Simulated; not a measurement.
## Run report: Ga16SiP15 (charge +1), geometry relaxation (part 2 of 3)

Continued. System: Ga16SiP15 (defect cell, 32 atoms in the cell, total charge +1). Method: DFT PBE, scalar-relativistic, plane waves, PAW, no spin polarisation; cutoff 420 eV, 2×2×2 k-mesh, Gaussian smearing of 0.01 eV. The structure derives from a Materials Project entry. It belongs to a series of runs on one base structure; here: Si on a P site (d), charge +1, atoms relaxed at the host's cell.

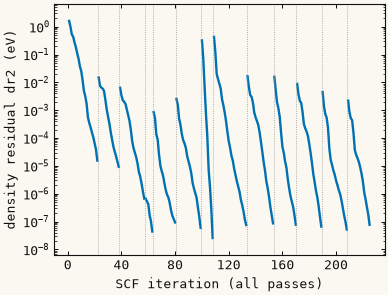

Convergence of the self-consistent field: density residual dr2 against the SCF iteration. The dotted lines part the SCF passes of the relaxation: geometry steps, rejected trials and re-solves on a re-selected basis. The 13 passes take 6 to 25 iterations each, 225 in all.

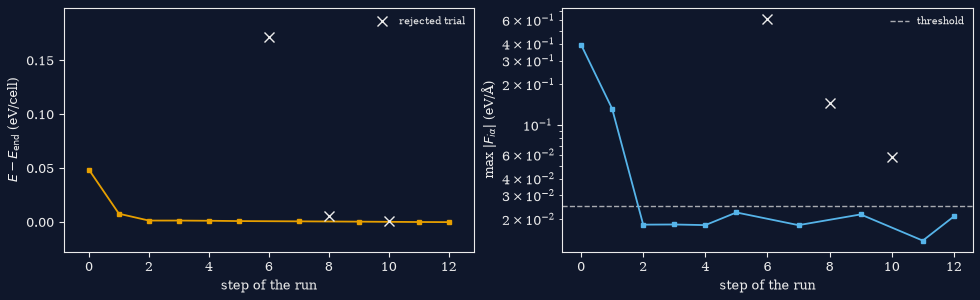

Progress of the relaxation, step by step (the first geometry is step 0 here and step 1 in the log).

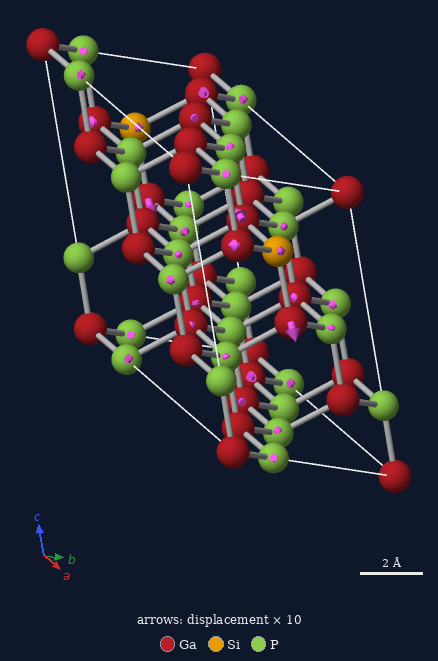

The starting structure with the displacements as pink arrows, magnified 10 times (ball-and-stick view of the cell of the calculation, seen at an oblique angle). Over 12 geometry steps the energy falls by 48.6 meV per cell of the calculation. Largest force component: 0.39 eV/Å at the start, 0.021 eV/Å at the end. The line search rejected the trial steps at points 6, 8, 10 (counted from 0) and went back. Ga16 moves most: 0.068 Å. Largest moves by element: Ga 0.068 Å, Si 0.029 Å, P 0.027 Å. The lattice vectors keep their values. Distances before and after: Ga12–Si17 2.374 → 2.438 Å, Ga16–Si17 2.382 → 2.444 Å, Ga1–Si17 2.386 → 2.436 Å, Ga16–P21 2.391 → 2.369 Å. Among the angles that change: Si17–Ga16–P32 110.5° → 107.8°. (Atoms are counted from 1 in the order of the input.)

```
SCF converged after 17 iterations
Free energy (F): -72517.367300 eV
Harris-Foulkes:  -72517.367300 eV  (|F-HF|=5.72e-8)
Internal energy: -72517.364478 eV  (E = F + TS)
E sigma→0 (E₀):  -72517.365889 eV
Entropy (-TS):   -0.002821 eV (-0.088 meV/atom)
Fermi energy:    6.321138 eV
--- Per-component energies (eV) ---
  E_band       = -1025.102062
  E_kinetic    = 2923.200688
  E_local      = -35537.312516  (includes V_loc(G=0)·N_el)
  E_nonlocal   = 7327.380102
  E_hartree    = 16412.792048
  E_xc         = -2068.834426
  E_vxc        = -1867.575155  (∫ρ·V_xc dr)
  E_paw        = -40875.005505  (= ΣΔE_a)
  E_vpaw       = -6696.380933  (= ΣTr[D̂ρ^β])
  E_aug_tail   = -0.001475  (compensation charges beyond the density's cutoff)
  E_ewald      = -20699.583394
  E_smearing   = -0.002821  (= −TS)
  E_closure    = -0.000000  (closes the sum)
  E_deformation_potential = 13.081637  (in the stress; not in F)
  Σ components = -72517.367300   (vs F -72517.367300, Δ=0.00e0)
--- Forces (eV/Å), atoms counted from 1 ---
  atom   1  Ga    -0.02096776     0.00092303     0.00438453
  atom   2  Ga     0.00019871    -0.00056301     0.00469086
  atom   3  Ga    -0.00689142     0.00134207     0.00015347
  atom   4  Ga    -0.00338178     0.00275085     0.00375597
  atom   5  Ga     0.00070332     0.00151230    -0.00058887
  atom   6  Ga    -0.00304175    -0.00021933     0.00244410
  atom   7  Ga    -0.00124901     0.00106063    -0.00071365
  atom   8  Ga     0.00298575    -0.00029914     0.00307382
  atom   9  Ga    -0.00167268    -0.00202321     0.00441456
  atom  10  Ga    -0.01733417     0.00224329     0.00932661
  atom  11  Ga     0.00153378    -0.00002211     0.00049149
  atom  12  Ga     0.00445727     0.00278436     0.00234177
  atom  13  Ga    -0.00888602     0.00138779    -0.00020913
  atom  14  Ga    -0.00122582    -0.00101806    -0.00018358
  atom  15  Ga    -0.00240889    -0.00132491     0.00086461
  atom  16  Ga     0.00201049    -0.00335441     0.01161983
  atom  17  Si     0.01024734    -0.00151383    -0.01095089
  atom  18  P     -0.00149771     0.00258431    -0.00361987
  atom  19  P      0.00531915    -0.00022351    -0.00030712
  atom  20  P      0.00544060    -0.00375549     0.00007207
  atom  21  P     -0.00238876    -0.00106643    -0.00055737
  atom  22  P      0.00523576     0.00298992    -0.00478396
  atom  23  P      0.00315947     0.00061382    -0.00454203
  atom  24  P      0.00005760    -0.00011204    -0.00442291
  atom  25  P      0.00145920    -0.00181271    -0.00148931
  atom  26  P      0.00993216     0.00212806     0.00077396
  atom  27  P     -0.00001492    -0.00055745     0.00004863
  atom  28  P      0.00099126     0.00079537    -0.00217434
  atom  29  P      0.00921275    -0.00391799    -0.00489726
  atom  30  P      0.00160142    -0.00157900    -0.00045647
  atom  31  P      0.00269035     0.00163841    -0.00622512
  atom  32  P      0.00372551    -0.00137613    -0.00229952
  max |Σ_I F_I| component: 3.49e-5 eV/Å
--- Charged-cell corrections in eV (Makov–Payne, q = +1.000 e, ε = 12.854) ---
  F (periodic)     = -72517.367300  (uncorrected; the corrections below are reported, never added to it)
  E_corr1          = +0.185146  (monopole, q²α_M/2εL)
  F Makov-Payne    = -72517.182154  (F + E_corr1; no measured alignment; for a localised charge, not one spread in a band: unchecked)
  no potential alignment in this run, which stands beside a crystal: run the host's input off dft write-host-input, and read the two finished runs by dft place-levels (neither reads a slab, a wire or a sheet, whose cell leaves a vacuum)
--- Band table (eV) ---
  k-point 0: bands = ["-7.8827", "-7.8825", "-7.8760", "-7.8741", "-7.8739", "-7.8730", "-7.8675", "-7.8672", "-7.8643", "-7.8641", "-7.8615", "-7.8454", "-7.8227", "-7.8193", "-7.8192", "-7.7776", "-7.7770", "-7.7763", "-7.7753", "-7.7750", "-7.7689", "-7.7677", "-7.7675", "-7.7641", "-7.7590", "-7.7584", "-7.7579", "-7.7568", "-7.7567", "-7.7523", "-7.7518", "-7.7516", "-7.7491", "-7.7487", "-7.7483", "-7.7464", "-7.7310", "-7.7238", "-7.7220", "-7.7217",
      "-7.7196", "-7.7185", "-7.7165", "-7.7162", "-7.7158", "-7.7122", "-7.7115", "-7.7095", "-7.7093", "-7.7038", "-7.7034", "-7.7016", "-7.7006", "-7.7005", "-7.6995", "-7.6990", "-7.6979", "-7.6973", "-7.6956", "-7.6929", "-7.6925", "-7.6918", "-7.6904", "-7.6894", "-7.6885", "-7.6856", "-7.6852", "-7.6826", "-7.6824", "-7.6794", "-7.6792", "-7.6788", "-7.6379", "-7.6373", "-7.6345", "-7.6321", "-7.6266", "-7.6250", "-7.6217", "-7.6216",
      "-4.8639", "-4.8604", "-4.8599", "-4.6393", "-3.3386", "-3.3370", "-3.3343", "-3.3308", "-3.3300", "-3.3250", "-3.3249", "-3.3225", "-3.3107", "-3.3057", "-3.3054", "-1.4588", "0.6410", "0.6585", "0.6594", "0.6626", "0.6629", "0.6652", "0.6737", "0.6740", "0.8244", "0.8269", "0.8485", "1.0597", "2.9123", "2.9131", "2.9139", "3.0424", "3.5441", "3.5442", "3.5540", "3.5662", "3.5786", "3.5794", "3.5814", "3.5825",
      "3.6837", "3.7721", "3.7750", "3.7763", "4.6917", "4.7033", "4.7107", "4.7111", "4.7120", "4.7199", "4.7395", "4.7410", "4.7513", "5.0560", "5.0580", "5.0594", "6.0095", "6.0270", "6.0288", "6.0303", "6.0324", "6.4223", "6.4265", "6.4530", "8.7600", "8.7611", "8.7665", "8.8945", "9.1446", "9.1490", "9.1499", "9.1639", "9.1668", "9.1679", "9.2157", "9.2542", "9.2866", "9.2904", "9.2923", "9.5384",
      "11.4020", "11.4186", "11.4197", "11.4412", "11.4422", "11.4461", "11.4525", "11.4525", "11.5091", "11.5104", "11.5150", "11.5605", "11.5832", "11.5851", "11.6025"]
  k-point 1: bands = ["-7.8907", "-7.8837", "-7.8808", "-7.8761", "-7.8706", "-7.8691", "-7.8673", "-7.8590", "-7.8584", "-7.8549", "-7.8539", "-7.8434", "-7.8415", "-7.8409", "-7.8044", "-7.7811", "-7.7772", "-7.7716", "-7.7712", "-7.7701", "-7.7678", "-7.7674", "-7.7669", "-7.7653", "-7.7630", "-7.7626", "-7.7614", "-7.7601", "-7.7566", "-7.7528", "-7.7506", "-7.7500", "-7.7499", "-7.7483", "-7.7481", "-7.7464", "-7.7333", "-7.7253", "-7.7251", "-7.7246",
      "-7.7189", "-7.7174", "-7.7166", "-7.7141", "-7.7135", "-7.7116", "-7.7102", "-7.7076", "-7.7075", "-7.7048", "-7.7041", "-7.7036", "-7.7022", "-7.7005", "-7.6998", "-7.6972", "-7.6970", "-7.6946", "-7.6928", "-7.6924", "-7.6911", "-7.6908", "-7.6895", "-7.6882", "-7.6880", "-7.6864", "-7.6855", "-7.6834", "-7.6833", "-7.6815", "-7.6804", "-7.6780", "-7.6379", "-7.6374", "-7.6345", "-7.6324", "-7.6266", "-7.6252", "-7.6219", "-7.6218",
      "-5.2955", "-4.4010", "-4.3894", "-4.3847", "-4.2140", "-3.7285", "-3.7245", "-3.7206", "-3.5949", "-3.3938", "-3.0826", "-3.0805", "-3.0772", "-2.8553", "-2.7466", "-1.3139", "0.1808", "0.1890", "0.5680", "0.5873", "0.5956", "0.6212", "0.6942", "0.7560", "0.7708", "0.9553", "1.1936", "2.3806", "2.4109", "2.4233", "2.7001", "2.9568", "3.0275", "3.0419", "3.0441", "3.6875", "3.6946", "3.7275", "3.8019", "4.3503",
      "4.3577", "4.3604", "4.3932", "4.3970", "4.4174", "4.4399", "4.4768", "4.4852", "4.4916", "4.5222", "4.7162", "4.7325", "4.8170", "5.1877", "5.4591", "5.4692", "5.4709", "5.5371", "5.5613", "5.7688", "5.7851", "5.8713", "6.2909", "6.3213", "8.4186", "9.2474", "9.2572", "9.2605", "9.2761", "9.4996", "9.5135", "9.5585", "9.6544", "9.6585", "9.6895", "9.9400", "9.9452", "10.0398", "10.0505", "10.1757",
      "10.3236", "10.3468", "10.3553", "10.4068", "10.7271", "10.7354", "10.7415", "11.0013", "11.3893", "11.4013", "11.4089", "11.4420", "11.5365", "11.5408", "11.8599"]
  k-point 2: bands = ["-7.8901", "-7.8823", "-7.8821", "-7.8781", "-7.8703", "-7.8690", "-7.8686", "-7.8581", "-7.8564", "-7.8552", "-7.8549", "-7.8431", "-7.8429", "-7.8386", "-7.8063", "-7.7793", "-7.7791", "-7.7699", "-7.7691", "-7.7687", "-7.7683", "-7.7665", "-7.7661", "-7.7650", "-7.7646", "-7.7636", "-7.7633", "-7.7605", "-7.7603", "-7.7556", "-7.7501", "-7.7494", "-7.7492", "-7.7483", "-7.7455", "-7.7454", "-7.7332", "-7.7246", "-7.7243", "-7.7240",
      "-7.7190", "-7.7175", "-7.7171", "-7.7161", "-7.7154", "-7.7100", "-7.7089", "-7.7086", "-7.7070", "-7.7050", "-7.7031", "-7.7020", "-7.7015", "-7.7010", "-7.6985", "-7.6981", "-7.6978", "-7.6970", "-7.6949", "-7.6942", "-7.6902", "-7.6898", "-7.6879", "-7.6871", "-7.6868", "-7.6862", "-7.6852", "-7.6843", "-7.6827", "-7.6817", "-7.6812", "-7.6785", "-7.6379", "-7.6374", "-7.6346", "-7.6323", "-7.6267", "-7.6251", "-7.6218", "-7.6218",
      "-5.2955", "-4.3961", "-4.3900", "-4.3887", "-4.2143", "-3.7317", "-3.7215", "-3.7211", "-3.5908", "-3.3995", "-3.0812", "-3.0806", "-3.0795", "-2.8525", "-2.7449", "-1.3166", "0.1893", "0.1894", "0.5695", "0.5928", "0.5935", "0.6098", "0.6972", "0.7546", "0.7567", "0.9705", "1.1859", "2.3817", "2.4209", "2.4215", "2.6982", "2.9596", "3.0208", "3.0469", "3.0475", "3.6913", "3.6915", "3.7221", "3.7914", "4.3651",
      "4.3660", "4.3702", "4.3928", "4.4098", "4.4109", "4.4475", "4.4711", "4.4806", "4.4814", "4.4995", "4.7275", "4.7287", "4.8035", "5.1839", "5.4556", "5.4640", "5.4649", "5.5423", "5.5746", "5.7777", "5.7786", "5.9044", "6.2903", "6.2941", "8.4231", "9.2469", "9.2610", "9.2618", "9.2787", "9.5024", "9.5162", "9.5543", "9.6527", "9.6529", "9.6922", "9.9379", "9.9471", "10.0454", "10.0462", "10.1840",
      "10.3046", "10.3515", "10.3525", "10.4131", "10.7242", "10.7287", "10.7298", "11.0033", "11.3924", "11.4050", "11.4073", "11.4664", "11.5295", "11.5301", "11.8369"]
  k-point 3: bands = ["-7.8907", "-7.8838", "-7.8808", "-7.8762", "-7.8706", "-7.8688", "-7.8675", "-7.8592", "-7.8583", "-7.8550", "-7.8539", "-7.8435", "-7.8415", "-7.8408", "-7.8044", "-7.7811", "-7.7773", "-7.7716", "-7.7713", "-7.7698", "-7.7678", "-7.7675", "-7.7669", "-7.7652", "-7.7631", "-7.7626", "-7.7615", "-7.7602", "-7.7566", "-7.7529", "-7.7508", "-7.7501", "-7.7494", "-7.7486", "-7.7478", "-7.7463", "-7.7333", "-7.7253", "-7.7251", "-7.7246",
      "-7.7187", "-7.7169", "-7.7161", "-7.7157", "-7.7136", "-7.7114", "-7.7103", "-7.7079", "-7.7070", "-7.7047", "-7.7041", "-7.7036", "-7.7019", "-7.7011", "-7.6995", "-7.6974", "-7.6966", "-7.6947", "-7.6939", "-7.6919", "-7.6913", "-7.6906", "-7.6891", "-7.6887", "-7.6871", "-7.6863", "-7.6854", "-7.6844", "-7.6834", "-7.6811", "-7.6800", "-7.6784", "-7.6379", "-7.6374", "-7.6345", "-7.6323", "-7.6267", "-7.6251", "-7.6219", "-7.6217",
      "-5.2955", "-4.4010", "-4.3894", "-4.3847", "-4.2140", "-3.7285", "-3.7246", "-3.7206", "-3.5948", "-3.3938", "-3.0827", "-3.0803", "-3.0774", "-2.8553", "-2.7465", "-1.3139", "0.1808", "0.1891", "0.5680", "0.5872", "0.5956", "0.6210", "0.6943", "0.7558", "0.7707", "0.9556", "1.1935", "2.3806", "2.4110", "2.4233", "2.7001", "2.9569", "3.0274", "3.0420", "3.0441", "3.6874", "3.6946", "3.7274", "3.8018", "4.3505",
      "4.3577", "4.3605", "4.3930", "4.3970", "4.4176", "4.4400", "4.4767", "4.4851", "4.4915", "4.5220", "4.7161", "4.7327", "4.8169", "5.1876", "5.4588", "5.4696", "5.4705", "5.5373", "5.5614", "5.7690", "5.7850", "5.8720", "6.2909", "6.3209", "8.4187", "9.2474", "9.2582", "9.2594", "9.2764", "9.4998", "9.5132", "9.5587", "9.6550", "9.6578", "9.6896", "9.9400", "9.9451", "10.0401", "10.0501", "10.1758",
      "10.3231", "10.3485", "10.3539", "10.4070", "10.7282", "10.7342", "10.7411", "11.0016", "11.3899", "11.4014", "11.4083", "11.4420", "11.5368", "11.5403", "11.8596"]
--- Relaxed structure (13 steps of the walk, 10 accepted, 0 SCFs on fresh bases) ---
  F+E_penalty+E_count = -72517.36729958 eV   max|allowed force component| = 2.097e-2 eV/Å
  atoms:
    - { symbol: Ga, position: [-0.003630835615537953, 0.24126822762142947, 0.7462017049310371] }
    - { symbol: Ga, position: [0.7492351705398607, 0.24903707342294032, 0.998515285903235] }
    - { symbol: Ga, position: [0.5026732247547244, 0.2527017522696586, 0.252782345306743] }
    - { symbol: Ga, position: [0.25033457608013837, -0.0012215837652117256, 0.7499512236765905] }
    - { symbol: Ga, position: [0.2484767736497341, 0.24888878078524143, 0.4991823220061932] }
    - { symbol: Ga, position: [0.9998785905873138, 0.9985942811574027, 1.0001811625278978] }
    - { symbol: Ga, position: [0.7508691085421596, -0.00017480561515237358, 0.250620179416154] }
    - { symbol: Ga, position: [0.4989817453352455, 0.7496576985880706, 0.7494804623465892] }
    - { symbol: Ga, position: [0.5006761594899788, -7.397001521373485e-5, 0.5008106741042454] }
    - { symbol: Ga, position: [0.2546158236762119, 0.7576719309583845, 1.004335735048582] }
    - { symbol: Ga, position: [-0.0006071015783090106, 0.7495474058211217, 0.24883186034171378] }
    - { symbol: Ga, position: [0.7450585123965294, 0.49946750082666913, 0.7530987972772715] }
    - { symbol: Ga, position: [0.749177204399613, 0.7457750512266227, 0.4992697941497556] }
    - { symbol: Ga, position: [0.4965881829659707, 0.4991403036012604, 0.9999835225245068] }
    - { symbol: Ga, position: [0.2499810988690218, 0.49913643212352066, 0.24655785798192725] }
    - { symbol: Ga, position: [0.0033511003577915664, 0.4995687691754491, 0.4948947422859387] }
    - { symbol: Si, position: [-0.0005680267938668326, 0.49892492676695677, 0.7496746114757994] }
    - { symbol: P, position: [0.7474317233673768, 0.49924057661896465, 0.0025171442876087274] }
    - { symbol: P, position: [0.4996531506901981, 0.4991958442574589, 0.2496707426474768] }
    - { symbol: P, position: [0.24987531862655465, 0.24863578684348708, 0.7489684668870406] }
    - { symbol: P, position: [0.2525766745947978, 0.49923926859965206, 0.49753877848636696] }
    - { symbol: P, position: [-0.0010700151295911786, 0.24865325216269982, -0.00013946964355016078] }
    - { symbol: P, position: [0.74949589502402, 0.24832106312723395, 0.24919328619153958] }
    - { symbol: P, position: [0.49960990960255436, -0.0008388035919815046, 0.749666105506207] }
    - { symbol: P, position: [0.49897514487869454, 0.24831042174344348, 0.49952931462292594] }
    - { symbol: P, position: [0.2519060334819627, 0.00432577478773459, 0.0019084907844929555] }
    - { symbol: P, position: [-0.00033483651602311815, -0.0007889397771221607, 0.2496559549664847] }
    - { symbol: P, position: [0.7498422887443827, 0.750164161477467, 0.7504065830794261] }
    - { symbol: P, position: [0.7468969140222861, -0.005901953539761098, 0.4968996645166792] }
    - { symbol: P, position: [0.500336759319814, 0.7496469823966179, -0.0006053580985302814] }
    - { symbol: P, position: [0.2492843999997416, 0.7495561134761723, 0.2501926786889014] }
    - { symbol: P, position: [0.00040203343665011493, 0.7502167603687815, 0.5000147257727492] }
```

The PBE relaxation behind this (32 atoms in its input) needed 11 min on 4 threads of Intel Xeon Platinum 8259CL (Skylake/Cascade Lake), with a peak memory of 2.5 GiB. The command was `dft run input.yaml --threads 4 --pin off --max-ram 10240MiB --backend cpu --events-out ev --progress --plain --runs-dir out`. The machine was shared, and the program was a development build.
